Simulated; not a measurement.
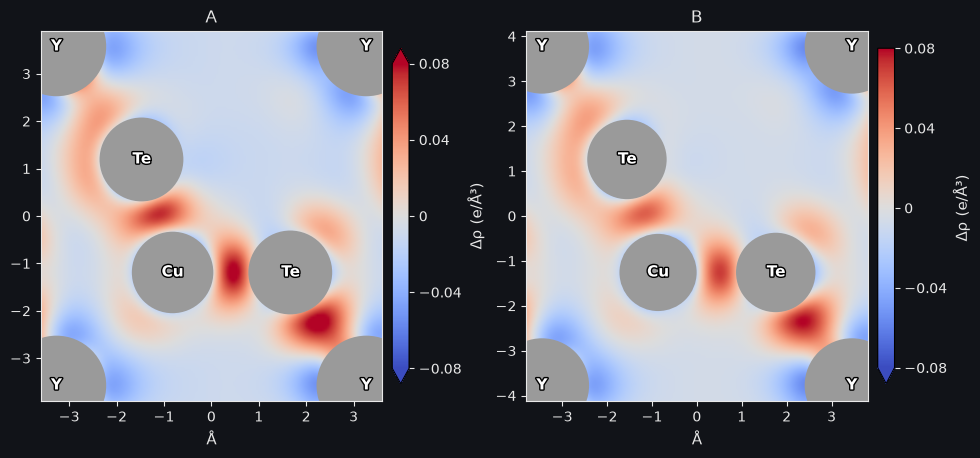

YCuTe2: deformation density on the (110) plane of the conventional cell at two volumes, with the same fractional coordinates and one colour scale. Grey discs cover the cores.

Space group P3m1. The cell comes from a database of computed structures, not from a measurement.

Theory: DFT PBE, scalar-relativistic, plane waves, PAW.

How do the two volumes compare, and how does the bonding charge respond?

B is the larger cell: A has 85 % of the volume of B. From B to A, Cu–Te goes from 2.61 to 2.47 Å, and Δρ at its midpoint from +0.06 to +0.07 e/Å³. From B to A, Te–Y goes from 3.03 to 2.87 Å, and Δρ at its midpoint from +0.07 to +0.08 e/Å³. The pressure is 0 GPa in B and 13 GPa in A. Bader charges in B: Y +1.73, Cu +0.15 and Te −1.02 to −0.86 e; in A: Y +1.63, Cu +0.08 and Te −0.94 to −0.77 e. The rearranged charge is 0.20 e an atom in B and 0.20 e in A. The scaled cell isn't relaxed: forces reach 0.7 eV/Å.

Run times: 57 s (base cell) and 60 s (scaled cell), on 1 thread of Intel(R) Xeon(R) Platinum 8488C (Sapphire Rapids) (shared host).
